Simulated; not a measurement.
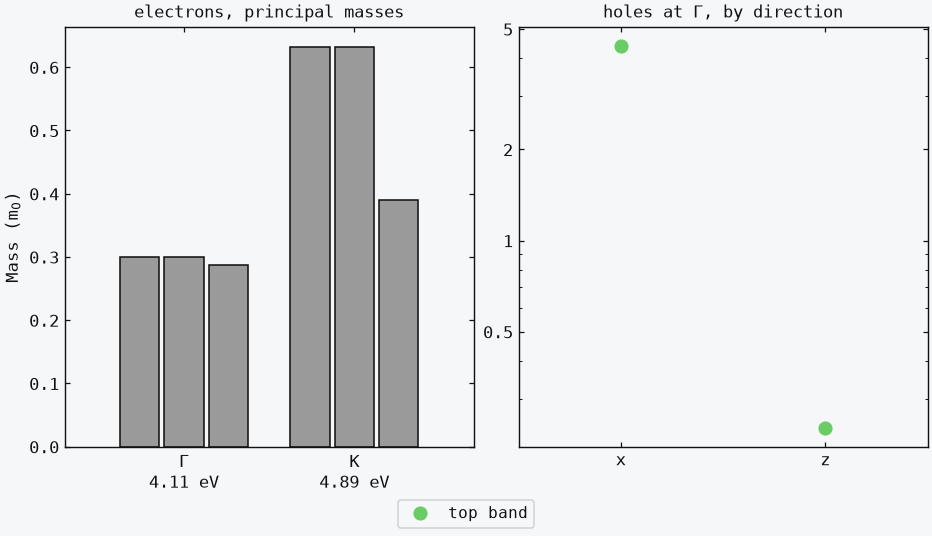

Effective masses at the band extrema of wurtzite AlN, space group P6_3mc (No. 186), 4 atoms in the cell, in a cell relaxed beforehand (a = 3.114 Å, c = 4.983 Å (hexagonal axes)), in units of the free-electron mass, from finite differences of the levels. Left, the three principal masses of each conduction valley, with its energy above the valence top; right, the masses of the band at the valence top.

Level of theory: PBEsol, all-electron LAPW, no spin polarisation, no spin-orbit coupling, 8×8×6 k mesh.

**What are the masses of the lowest valley?**

It lies at Γ, 4.11 eV above the valence top, with one mass of 0.287 and two of 0.3. Its 1 equivalent valley gives a density-of-states mass N^(2/3) (m1 m2 m3)^(1/3) = 0.296.

**How do the hole masses depend on direction?**

Along x (in the plane) 4.39; along z (along c) 0.241.

Not shown: two further valence bands at Γ, 0.225 eV under the top and a conduction valley off the named points, 4.82 eV above the top.

| valley | energy (eV) | valleys | m1 | m2 | m3 |
| --- | --- | --- | --- | --- | --- |
| Γ | 4.11 | 1 | 0.3 | 0.3 | 0.287 |
| K | 4.89 | 2 | 0.632 | 0.632 | 0.39 |

LDA, GGA and most meta-GGA functionals understate gaps. An understated gap makes light masses too light.

Cost: the run behind this (4 atoms in its input) took 20 s (wall time) on 2 threads of Arm Neoverse V1, with a peak memory of 0.34 GiB. Launch command: `dft run input.yaml --threads 2 --pin off --max-ram 6144MiB --backend cpu --events-out ev --progress --plain --runs-dir out`. The host was shared, and the program was a development build.
